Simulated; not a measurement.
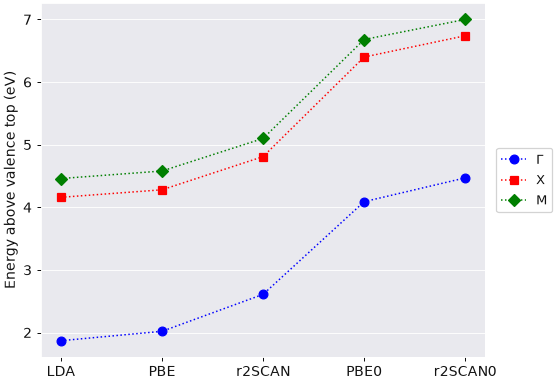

Lowest conduction level at each named k point, counted from the valence-band top at Γ, by several methods on one cell of cubic antiperovskite-type Na$_{3}$OBr, space group Pm-3m, 5 atoms in the cell, relaxed with r2SCAN; cubic a = 4.536 Å. All runs are without spin-orbit coupling and carry no moments.

Question: Does r2SCAN0 shift these levels rigidly from PBE?

Answer: The shifts are +2.45 eV at Γ, +2.46 eV at X and +2.42 eV at M, and at points that aren't plotted +2.62 eV (R): over the named points that both runs hold, a spread of 0.20 eV on a mean of 2.49 eV, so one shift describes them only roughly.

Question: How do the methods rank at Γ?

Answer: From low to high: LDA 1.87, PBE 2.02, r2SCAN 2.61, PBE0 4.09, r2SCAN0 4.47 eV.

Question: Do the methods agree on which of these conduction levels is lowest?

Answer: Yes: all put it at Γ.

| method | program | Γ (eV) | X (eV) | M (eV) |
| --- | --- | --- | --- | --- |
| LDA | unnamed code | 1.87 | 4.16 | 4.46 |
| PBE | unnamed code | 2.02 | 4.28 | 4.58 |
| r2SCAN | unnamed code | 2.61 | 4.81 | 5.10 |
| PBE0 | unnamed code | 4.09 | 6.40 | 6.68 |
| r2SCAN0 | unnamed code | 4.47 | 6.74 | 7.00 |

Settings. LDA: built-in PAW set, 6×6×6 k mesh, 420 eV cutoff, fixed occupations. PBE: built-in PAW set, 6×6×6 k mesh, 420 eV cutoff, Fermi-Dirac smearing of 0.02 eV. r2SCAN: built-in PAW set, 6×6×6 k mesh, 500 eV cutoff, fixed occupations. PBE0: built-in PAW set, 4×4×4 k mesh, 420 eV cutoff, fixed occupations. r2SCAN0: built-in PAW set, 4×4×4 k mesh, 500 eV cutoff, fixed occupations.

These are five of the 7 methods that were run on this cell. Spin-orbit coupling is left out, which matters for Br. The cell comes from a database of computed structures, and whether it is the stable form of this composition wasn't checked. LDA, r2SCAN, PBE0 and r2SCAN0: the PAW data sets were made with another functional. LDA, GGA and most meta-GGA functionals understate gaps. PBE0 and r2SCAN0: the k mesh is thin for exact exchange.

Wall-clock times with 5 atoms in the input: LDA single point, 1.7 s; PBE band structure, 1.7 s; r2SCAN single point, 3.7 s; PBE0 single point, 23 s; r2SCAN0 single point, 32 s. They ran on 4 threads of Arm Neoverse V1. Launch command: `dft run input.yaml --threads 4 --pin off --max-ram 5529MiB --backend cpu --events-out ev --progress --plain --runs-dir out`. Each time covers all that its run computed. The hosts were shared, so the times are rough. The program was a development build.
